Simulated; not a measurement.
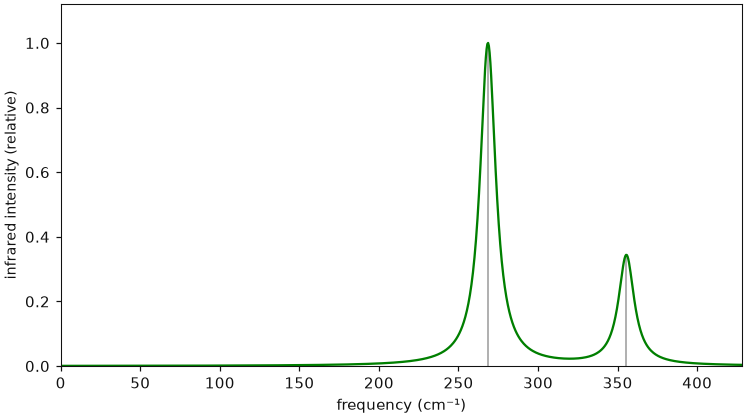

The picture above shows the infrared spectrum of the zone-centre phonons for MgBr₂, space group P-3m1 (No. 164). Lines are broadened by Lorentzians of 12 cm⁻¹ full width; the spectrum is scaled to its strongest line. These are zero-field (TO) frequencies; inactive modes don't show.

Starting cell:
```xyz
3
Lattice="3.5831 0.0000 0.0000 -1.7916 3.1031 0.0000 0.0000 0.0000 5.6155" Properties=species:S:1:pos:R:3 pbc="T T T"
Mg    0.0000    0.0000    0.0000
Br    0.0000    2.0687    1.5049
Br    1.7916    1.0344    4.1106
```

Method: infrared-active and silent optical phonons at the zone centre of an insulator with atoms at rest in the given cell, intensity summed over the level, zero macroscopic field, imaginary frequencies are negative; PAW. Level: PBEsol, no spin polarisation.

- wave cutoff: 420 eV
- k mesh: 9×9×4
- occupations: fixed
- pressure: 10 GPa

This calculation gives: strongest infrared line 268.5 cm⁻¹ and highest clear line 355.5 cm⁻¹.

Now the cell is expanded by 14.1 % in volume, to 23.74 Å³/atom, with shape and atoms relaxed (pressure 3 GPa against 10). What happens?

The strongest infrared line falls from 268.5 to 229.7 cm⁻¹ (−14 %) and the highest clear line falls from 355.5 to 319.2 cm⁻¹ (−10 %). The shift of the strongest infrared line amounts to a Grüneisen parameter of 1.19.

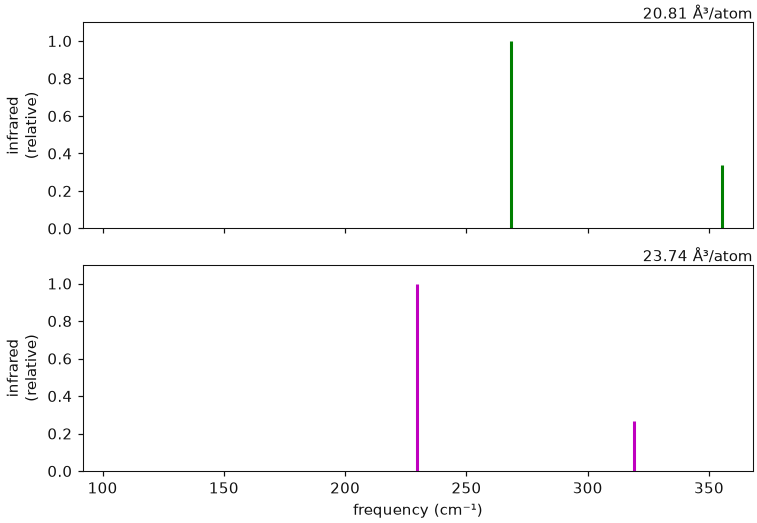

The two results together.

For both, limits of the calculation: response not fully shown to be converged on the k mesh; odd k mesh can miss points on the zone edge.

Run times: of two timed runs behind this (PBEsol phonon), the shorter took 85 s of wall time and the longer 94 s, on one thread (processor not recorded). The program was a development build.
